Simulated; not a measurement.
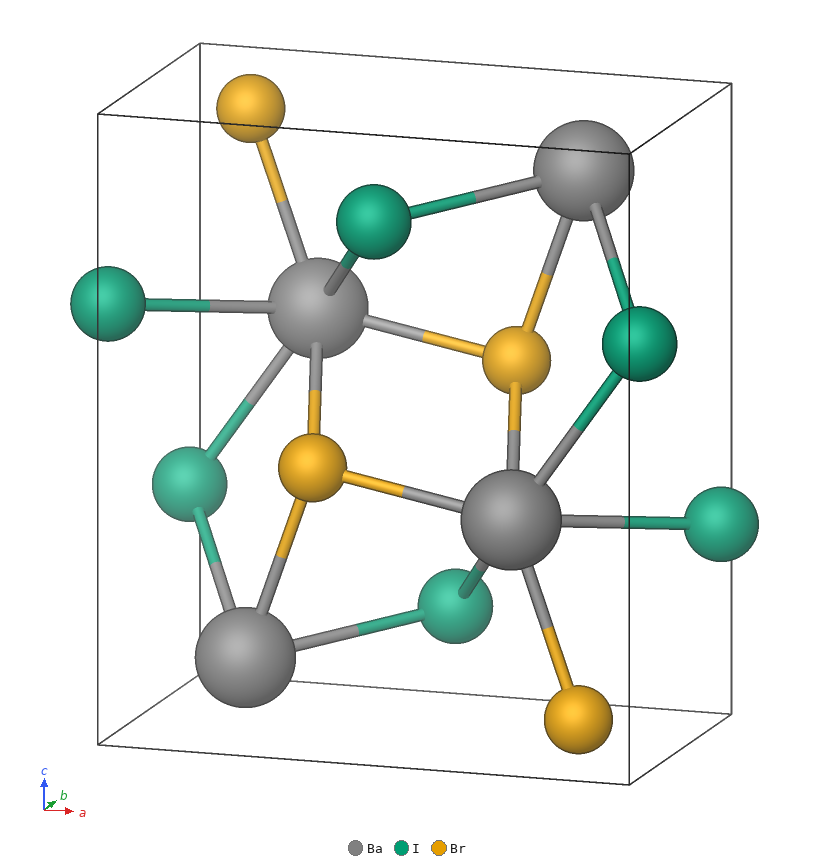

The structure above is drawn in ball-and-stick style and viewed slightly off an axis. The wireframe shows the conventional unit cell.

Edges and angles: a = 8.60 Å, b = 5.01 Å, c = 9.95 Å, α = 90.00°, β = 90.00°, γ = 90.00°.

Treated as bonds: Ba–Br up to 4.07 Å, Ba–I up to 4.52 Å (cut-off distances).

Question: Find the formula by counting the atoms in the cell.

Answer: BaIBr. The cell holds 4 Ba, 4 I, 4 Br, counting shared atoms by their share.

Question: What is the Hermann-Mauguin symbol of the space group?

Answer: Pnma (No. 62), with Ba on 4c, I on 4c and Br on 4c.

Question: What is the topology of the bonding, in broad terms?

Answer: The bonds build a three-dimensional framework.

The model was built from a structure listed in the Materials Project. Earlier steps of the study may have refined or changed the cell and positions. The program was used for an electronic-structure calculation on it.

Time and hardware: the PBEsol phonon run behind this took 9.8 min (wall time) on 4 threads of Intel Xeon Platinum 8259CL (Skylake/Cascade Lake), with a peak memory of 3.8 GiB. The host was shared, so the time is rough. The program was a development build.
